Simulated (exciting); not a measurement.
## A series of single points on HfO2

System: HfO2 (Fm-3m, 3 atoms in the cell).
Method: Kohn-Sham DFT of a periodic cell, PBE, all-electron LAPW+lo, shipped species files, no spin polarisation (exciting sodium).

The 7 runs differ only in the geometry, by an even scaling of the cell at fixed fractional positions. The structure derives from an entry of the Crystallography Open Database.

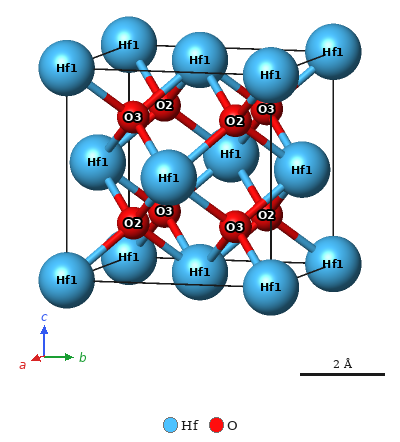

Figure 1. The structure of run 4 (ball-and-stick view of the cell 4 times as large as that of the calculation, set on its symmetry axes, seen slightly off an axis; atoms are numbered from 1 in the order of the input).

### Input of run 4
```
<input>
  <title>HfO2</title>
  <structure speciespath="./" tshift="false">
    <crystal scale="1">
      <basevect>0.000000000000 4.832974563730 4.832974563730</basevect>
      <basevect>4.832974563730 0.000000000000 4.832974563730</basevect>
      <basevect>4.832974563730 4.832974563730 0.000000000000</basevect>
    </crystal>
    <species speciesfile="Hf.xml" rmt="2.3">
      <atom coord="0.000000000000 0.000000000000 0.000000000000"/>
    </species>
    <species speciesfile="O.xml" rmt="1.45">
      <atom coord="0.750000000000 0.750000000000 0.750000000000"/>
      <atom coord="0.250000000000 0.250000000000 0.250000000000"/>
    </species>
  </structure>
  <groundstate do="fromscratch" ngridk="9 9 9" rgkmax="7" gmaxvr="14" lmaxapw="10" lmaxmat="10" lmaxvr="8" xctype="GGA_PBE" stype="Fermi Dirac" swidth="0.00183747" nempty="16" ValenceRelativity="iora*" epsengy="1e-06" epspot="1e-06" maxscl="80" tforce="true" outputlevel="normal"/>
</input>
```

Command:
```bash
OMP_NUM_THREADS=1 exciting_smp
```

Lattice vectors (Å) and fractional positions of run 4:
```
   0.000000    2.557500    2.557500
   2.557500    0.000000    2.557500
   2.557500    2.557500    0.000000
Hf  0.000000  0.000000  0.000000
O   0.750000  0.750000  0.750000
O   0.250000  0.250000  0.250000
```

Run 6 has the same physical settings and fractional positions; its lattice vectors (Å) are:
```
   0.000000    2.591155    2.591155
   2.591155    0.000000    2.591155
   2.591155    2.591155    0.000000
```

### Results, with one run withheld

```csv
run,volume per atom (Å³),"free energy per atom, from the lowest run given (meV)",gap on the mesh (eV)
1,10.483,22.35,4.00
2,10.706,6.97,3.94
3,10.929,0.00,3.89
4,11.152,0.11,3.83
5,11.375,6.61,3.78
6,11.598,?,?
7,11.821,37.11,3.67
```

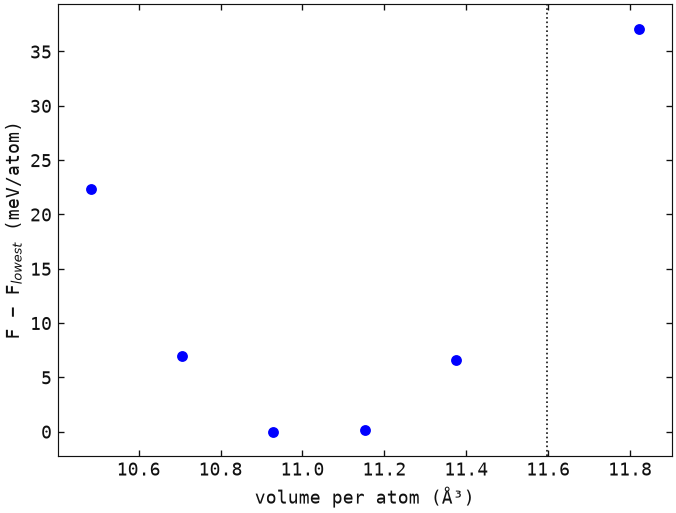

Figure 2. Free energy per atom of the runs given; the dotted line marks run 6.

What should run 6 give?

A cubic polynomial in V^(−2/3) (the Birch–Murnaghan form), fitted to the 6 runs given, misses them by at most 0.11 meV per atom. With x = V^(−2/3) − 0.20141 Å⁻², it reads F = −0.82851 − 309.39 x + 4.671e+05 x² + 2.2537e+05 x³ (meV per atom). At run 6 it gives 19.24 meV per atom, and the run itself gives 19.33. The fit has its minimum at 11.036 Å³ per atom, where V d²F/dV² gives 245 GPa: the bulk modulus at this level, since symmetry fixes the shape and the positions. The gap on the mesh goes, without turning, from 4.00 eV in run 1 to 3.67 eV in run 7; run 6 has 3.73 eV. These are gaps of this functional on this mesh, which can miss the band edges; they aren't the measured gap.

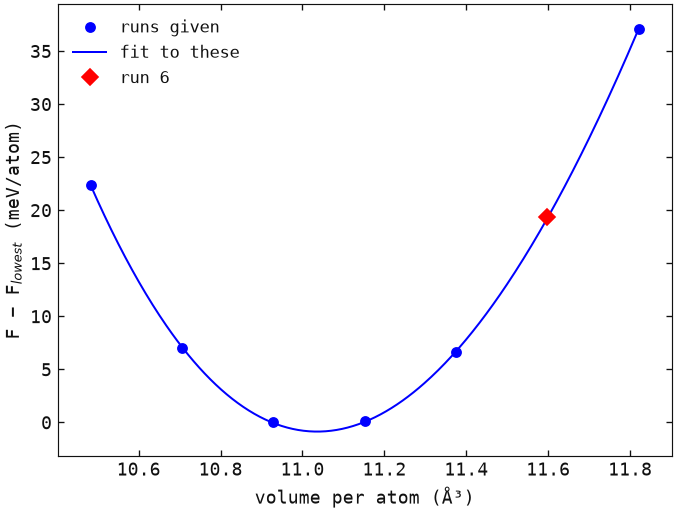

Figure 3. The fit and the withheld run.

### Some lines of the output (run 6)
```
[...]
 Fermi energy                               :         0.36977820
 Estimated fundamental gap                  :         0.13693819
 Absolute change in total energy   (target) :  0.162453E-04  ( 0.100000E-05)
 Total energy                               :    -15248.57491462
 Absolute change in total energy   (target) :  0.348198E-05  ( 0.100000E-05)
 Total energy                               :    -15248.57491637
 Absolute change in total energy   (target) :  0.175122E-05  ( 0.100000E-05)
 Total energy                               :    -15248.57491492
 Absolute change in total energy   (target) :  0.144704E-05  ( 0.100000E-05)
 Total energy                               :    -15248.57491496
 Absolute change in total energy   (target) :  0.342334E-07  ( 0.100000E-05)
 Total energy                               :    -15248.57491413
 Absolute change in total energy   (target) :  0.823487E-06  ( 0.100000E-05)
 Total energy                               :    -15248.57491382
```

Notes: Spin–orbit coupling is left out, which matters for Hf.

Wall-clock times with 3 atoms in the input: PBE single point, 4.5 min; PBE equation of state (6 runs), 4.8 to 6.8 min each. They ran on one thread of Arm Neoverse V2. This isn't a like-for-like benchmark. The hosts were shared with other jobs.
